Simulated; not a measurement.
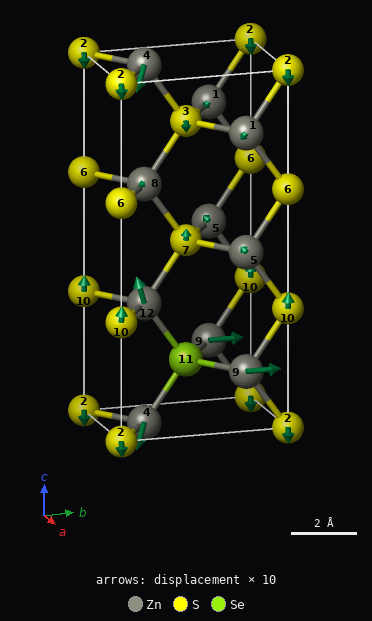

This is a relaxation of solid Zn$_{6}$SeS$_{5}$ (set up in Pmm2). The starting structure is drawn; green arrows show the displacements, 10 times their true length.

The picture is a ball-and-stick view of the cell of the calculation, seen slightly off an axis.

Case: superlattice of 5 and 1 planes along [1 1 0].

The calculation used an electronic-structure code, DFT PBEsol, scalar-relativistic, plane waves, PAW. Settings: plane-wave cutoff 420 eV; k-point mesh 8 × 6 × 4; occupations gaussian; smearing width 0.02 eV; no spin polarisation; cell and atoms relaxed; force threshold 0.01 eV/Å; at most 45 steps.

Question: Which element moves most?

Answer: Zinc: up to 0.11 Å, against 0.05 Å for sulfur.

Question: What did the optimiser do to the structure, and how much energy did it gain?

Answer: Over 4 accepted moves (5 points after the start) the energy falls by 9.8 meV per atom. The largest force component goes from 0.86 to 0.0028 eV/Å. The pressure goes from 0.22 to 0.00 GPa. The SCF was repeated once at an unchanged geometry on a basis and grid sized afresh for the cell, which shifted the energy by less than 0.05 meV per atom at most. The largest move relative to the cell is that of Zn9, 0.11 Å along +b. By element the largest moves are Zn 0.11 Å, S 0.05 Å. Se stays in place. The drawn cell changes at constant volume: a 3.820 → 3.819 Å (0.0 %), b 5.402 → 5.400 Å (0.0 %), c 11.459 → 11.465 Å (0.0 %). Among the contacts that change: Se11–Zn12 2.339 → 2.425 Å, Zn9–Se11 2.339 → 2.409 Å, S3–Zn4 2.339 → 2.314 Å, S10–Zn12 2.339 → 2.323 Å. Among the angles between lasting bonds that change: S2–Zn9–S10 109.5° → 115.5°, Se11–Zn9–Se11 109.5° → 104.9°, Zn9–Se11–Zn9 109.5° → 104.9°. The space group stays Pmm2 (No. 25).

Run time: the PBEsol cell relaxation behind this (12 atoms in its input) took 5.3 min (wall time) on 2 threads of Arm Neoverse V2, with a peak memory of 1 GiB. The command was `dft run input.yaml --threads 2 --pin off --max-ram 5120MiB --backend cpu --events-out ev --progress --plain --runs-dir out`. The host was shared, and the program was a development build.
